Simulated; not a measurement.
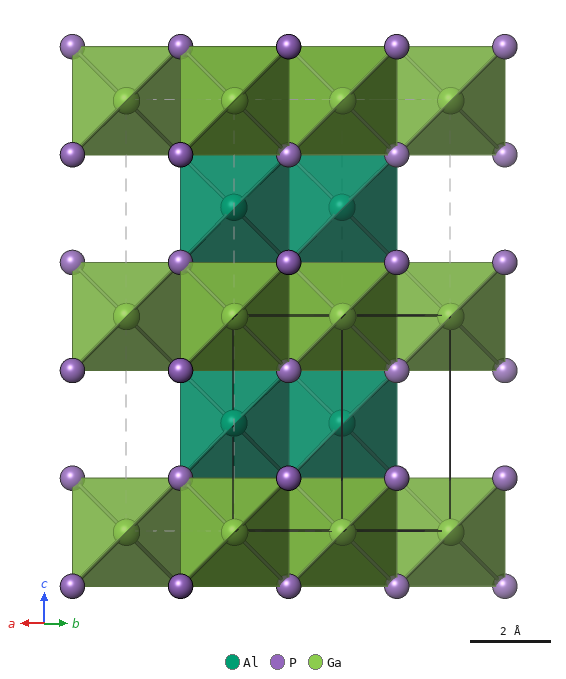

The crystal in a polyhedral representation, seen along [110]. The unit cell (solid box) is repeated to 2×1×2 cells. Some atoms of the next cells are drawn as well.

Unit-cell dimensions: a = 3.865 Å, b = 3.865 Å, c = 5.456 Å, α = 90.00°, β = 90.00°, γ = 90.00°.

Bond cut-offs: Al–P up to 2.96 Å, Ga–P up to 2.98 Å (cut-off distances).

The composition is AlGaP2.

What lies around Ga?

Each Ga has four P in a tetrahedral arrangement at about 2.4 Å.

Describe the bonded network.

The bonds build a three-dimensional framework.

How do the coordination polyhedra connect to each other, and what are they?

The polyhedra are AlP4 tetrahedra and GaP4 tetrahedra; they share corners.

Its origin is a structure listed in the Materials Project. The cell was then strained or its atoms displaced on purpose. It was run through an electronic-structure code as a DFT input.

Run time: the PBEsol single point behind this (4 atoms in its input) took 69 s of wall time on one thread of Arm Neoverse N1. The host was shared, and the program was a development build.
